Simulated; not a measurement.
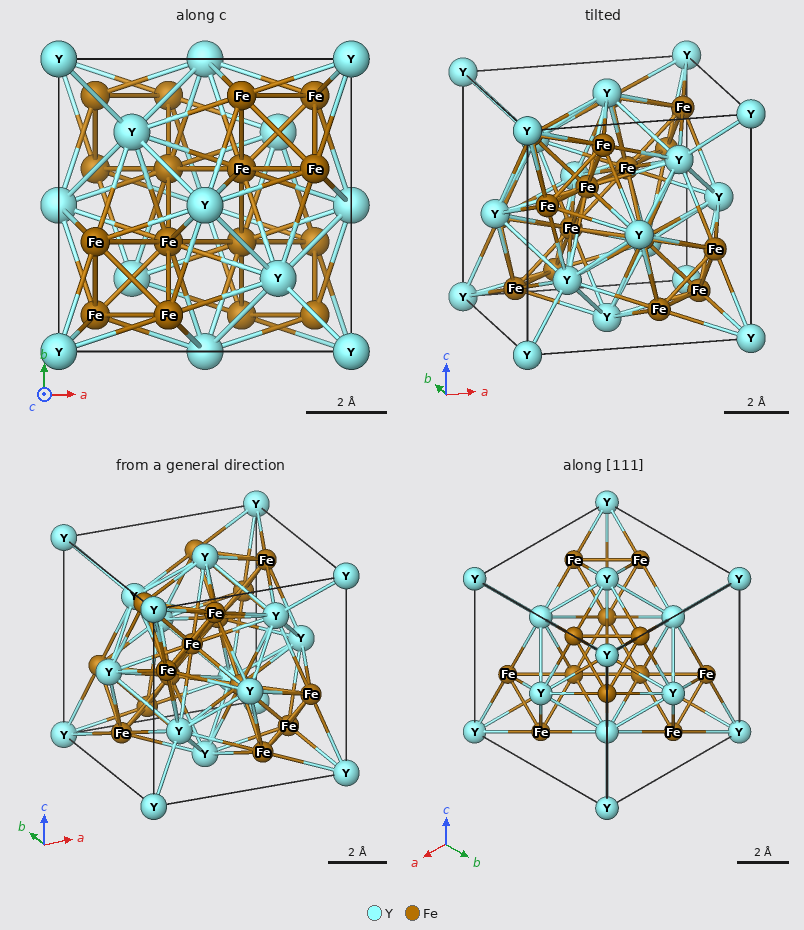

Ball-and-stick drawing of the structure, looking along the c axis, slightly off an axis, from a general direction and along [111]. The frame is the conventional unit cell; atoms at its boundary are shown with their periodic copies.

Size of the cell: a = 7.349 Å, b = 7.349 Å, c = 7.349 Å, α = 90.00°, β = 90.00°, γ = 90.00°.

Bonds shown: Fe–Fe up to 2.91 Å, Fe–Y up to 3.41 Å, Y–Y up to 3.49 Å (cut-off distances).

**What composition does the cell have?**

YFe2. The cell holds 8 Y, 16 Fe, counting shared atoms by their share.

**State the lattice type.**

Face-centred cubic.

**Give the space group.**

Fd-3m (No. 227), with Y on 8a and Fe on 16d.

**Identify the structure type.**

Cubic Laves phase (C15, MgCu₂ type).

**What are the neighbours of Fe?**

Six Y and six Fe (about 3.0 Å to Y, 2.6 Å to Fe).

The cell started as a structure listed in the Materials Project. Earlier steps of the study may have refined or changed the cell and positions. It was run through an electronic-structure code as a DFT input.

Cost: the PBE single point behind this (6 atoms in its input) needed 9.6 s on one thread of Arm Neoverse V1, with a peak memory of 0.42 GiB. The host was shared, so the time is rough. The program was a development build.
